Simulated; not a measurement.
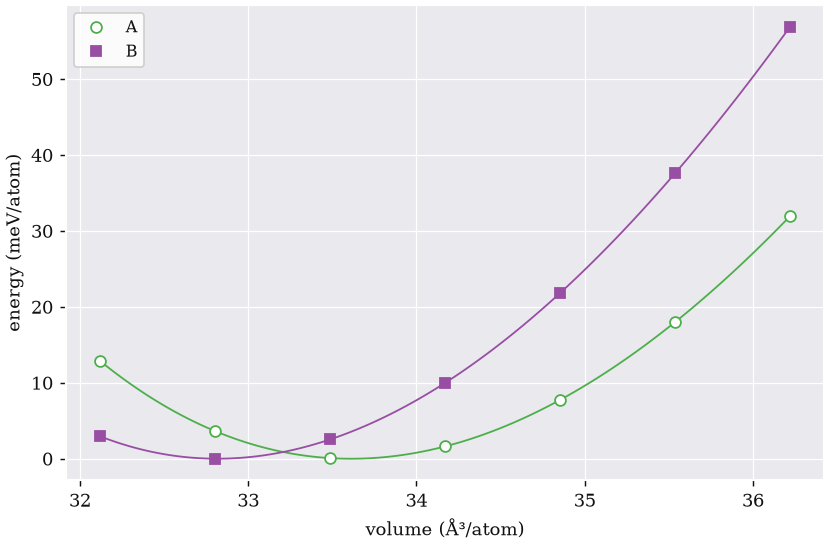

The figure compares two calculations of the energy against volume, each curve from its own zero. The first is for LaSb, space group Fm-3m (No. 225).

The cell holds 2 atoms.

How it was computed, with an electronic-structure code: all-electron LAPW DFT, no spin polarisation; energies at scaled volumes of the given cell, shape and fractions fixed, counted from the fit's minimum, third-order Birch-Murnaghan fit. Level: LDA.

```json
{"setting": "k mesh", "value": "7×7×7"}
{"setting": "occupations", "value": "Fermi–Dirac"}
{"setting": "smearing width", "value": "0.05 eV"}
{"setting": "potentials", "value": "all electron LAPW, scalar relativistic"}
{"setting": "program settings", "value": "basis error eV/atom 0.001"}
```

In the second, the level changes from LDA to PBEsol.

**Which of A and B is the second calculation, and what did the change do?**

A. The equilibrium volume rises from 32.82 to 33.61 Å³/atom (+2.4 %) and the bulk modulus falls from 61.5 to 57.6 GPa (−6.3 %).

V0 and the bulk modulus come from third-order Birch–Murnaghan fits.

Wall times with 2 atoms in the input: PBEsol equation of state, 61 s; LDA equation of state, 64 s. They ran on 2 threads of AMD EPYC 7571. Each time covers all that its run computed. The hosts were shared, and the program was a development build.
